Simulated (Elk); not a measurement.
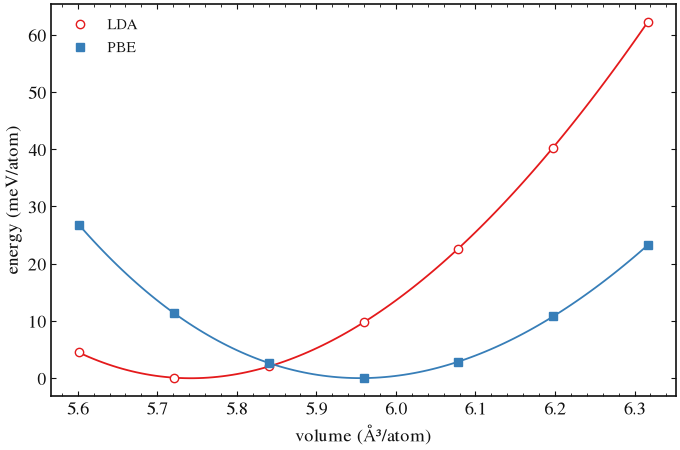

The plot gives the computed energy against volume, with one curve for each functional, for BN (space group F-43m).

Method: all-electron LAPW DFT, no spin polarisation; energies at scaled volumes of the given cell, shape and fractions fixed, counted from the fit's minimum, third-order Birch-Murnaghan fit (Elk 11.2.3 (patched build)). All runs: no spin polarisation.

| setting | value |
| --- | --- |
| k mesh | 13×13×13 |
| occupations | Fermi–Dirac |
| smearing width | 0.05 eV |
| potentials | APW+lo converged |

The numbers behind the figure:

LDA:
```tsv
volume (Å³/atom)	energy (meV/atom)
5.6017	4.49
5.7209	0.10
5.8401	2.04
5.9593	9.73
6.0785	22.64
6.1977	40.29
6.3168	62.25
```

PBE:
```tsv
volume (Å³/atom)	energy (meV/atom)
5.6017	26.73
5.7209	11.35
5.8401	2.64
5.9593	0.00
6.0785	2.89
6.1977	10.81
6.3168	23.30
```

Wall time of the runs with 2 atoms in the input: LDA equation of state, 24 min on 4 threads of Arm Neoverse V2; PBE single point, 28 min on 4 threads of Arm Neoverse V1. Each time covers all that its run computed. The hosts were shared with other jobs, which can slow a run.
